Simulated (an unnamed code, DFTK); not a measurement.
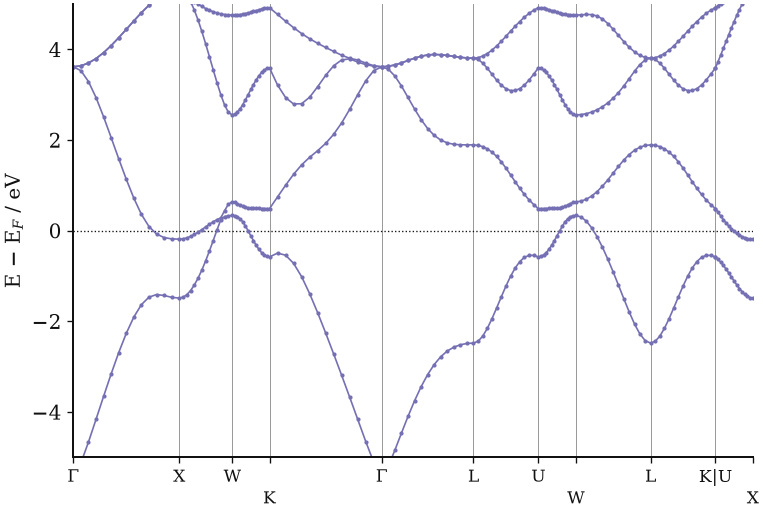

Band structure. Energies are counted from the Fermi level.

Q: Which of these calculations gave it?
A. simple cubic Au, space group Pm-3m (No. 221), 1 atom in the cell (cubic a = 2.748 Å); LDA
B. zincblende SiO, space group F-43m (No. 216), 2 atoms in the primitive cell (cubic a = 4.867 Å); PBE
C. CsCl-type NaCl, space group Pm-3m (No. 221), 2 atoms in the cell (cubic a = 3.502 Å); PBEsol

A: B. A metal: 2 bands cross the Fermi level along this path. The last band that the electron count would fill rises to 0.34 eV above the Fermi level at W, leaving holes there, and the next band dips to 0.19 eV below it at X, holding electrons: an overlap of 0.52 eV. Bands cross the Fermi level on Γ–X, X–W, W–K, U–W, W–L and U–X, and not on K–Γ, Γ–L, L–U and L–K. A face-centred cubic lattice: the path Γ–X–W–K–Γ–L–U–W–L–K|U–X runs through the special points of its Brillouin zone.

Method: PBE, PseudoDojo stringent (PBE files), no spin polarisation, no spin-orbit coupling, 9×9×9 k mesh, 1252 eV cutoff, Fermi-Dirac smearing of 0.05 eV (unnamed code).

A semilocal functional can make such a compound a metal by letting its bands overlap. The k mesh is thin for a metal, so its Fermi level is uncertain. The cell was built by a generator and needn't be a form met in nature.

Wall time of the runs: PBEsol band structure in the unnamed code (2 atoms), 5.2 s on one thread of Arm Neoverse V1; PBE band structure in the unnamed code (2 atoms), 7.8 s on 2 threads of Arm Neoverse V1. The hosts were shared, so the times are rough. The unnamed code was a development build.
